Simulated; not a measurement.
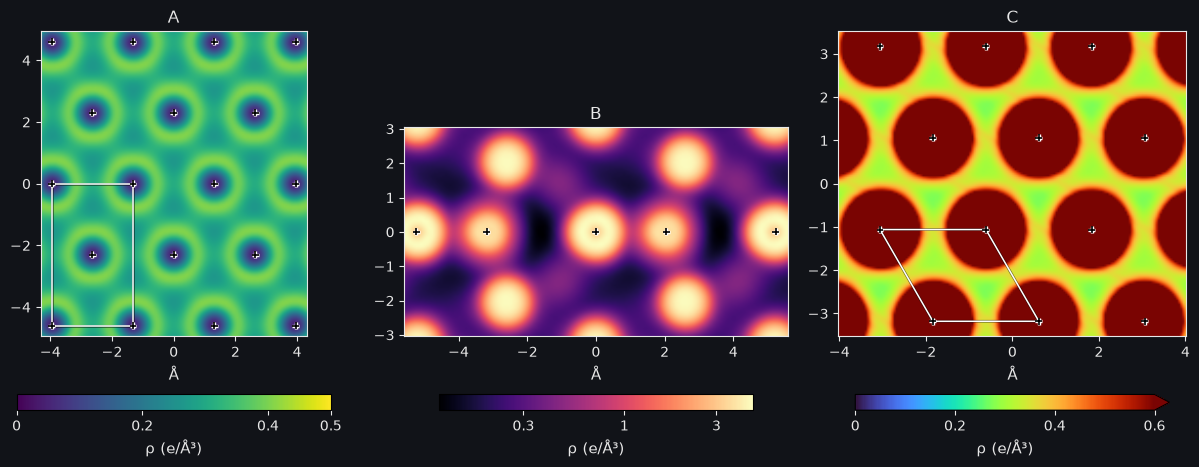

The valence electron density of 3 systems, each on a plane through atoms (crosses mark nuclei in the plane).

Computed with Kohn-Sham DFT of a periodic cell, PBE, built-in PAW.

System 1: Ni, the (001) plane of the conventional cell. Space group P6₃/mmc; a cell that goes back to a database of computed crystals (as listed there, or changed since), not necessarily the ambient phase; computed pressure about 7 GPa in this cell; spin-polarised.

System 2: Si, the (110) plane of the conventional cell. Space group I4/mmm; a cell that goes back to a database of computed crystals (as listed there, or changed since), not necessarily the ambient phase; computed pressure about 3 GPa in this cell.

```cif
data_structure
_symmetry_space_group_name_H-M 'P 1'
_symmetry_Int_Tables_number 1
_cell_length_a 3.2538
_cell_length_b 3.2538
_cell_length_c 2.6407
_cell_angle_alpha 90.000
_cell_angle_beta 90.000
_cell_angle_gamma 90.000
_cell_volume 27.96
loop_
_atom_site_label
_atom_site_type_symbol
_atom_site_fract_x
_atom_site_fract_y
_atom_site_fract_z
_atom_site_occupancy
Si1 Si 0.00000 0.00000 0.00000 1
Si2 Si 0.50000 0.50000 0.50000 1
```

System 3: TaN, the (011) plane of the conventional cell. Space group P-62m.

```
Ta N
1.0
     5.22759    0.00000    0.00000
    -2.61380    4.52723    0.00000
     0.00000    0.00000    2.92100
Ta N
3 3
Direct
  0.00000 0.00000 0.00000
  0.66667 0.33333 0.50000
  0.33333 0.66667 0.50000
  0.00000 0.39247 0.00000
  0.60753 0.60753 0.00000
  0.39247 0.00000 0.00000
```

Match each panel to its system.

Answer. Panel A is system 2, Si: the plane holds Si. Si–Si (2.64 Å): the density is about 0.31 e/Å³ at the midpoint. Panel B is system 3, TaN: the plane holds Ta and N. Ta–N (2.05 Å): ρ at the midpoint is about 0.85 e/Å³. Panel C is system 1, Ni: the plane holds Ni. Ni–Ni (2.45 Å): ρ is about 0.36 e/Å³ halfway.

Wall-clock times: PBE single point (2 runs), 1.5 to 4.1 s each on 2 threads; PBE cell relaxation (6 atoms), 40 s on one thread. They ran on various Arm Neoverse and Intel Xeon processors. Launch command of the longest: `dft run input.yaml --threads 1 --pin off --max-ram 3584MiB --backend cpu --events-out ev --progress --plain --runs-dir out`. The times give a sense of scale, and aren't a controlled comparison. The hosts were shared with other jobs. The program was a development build.
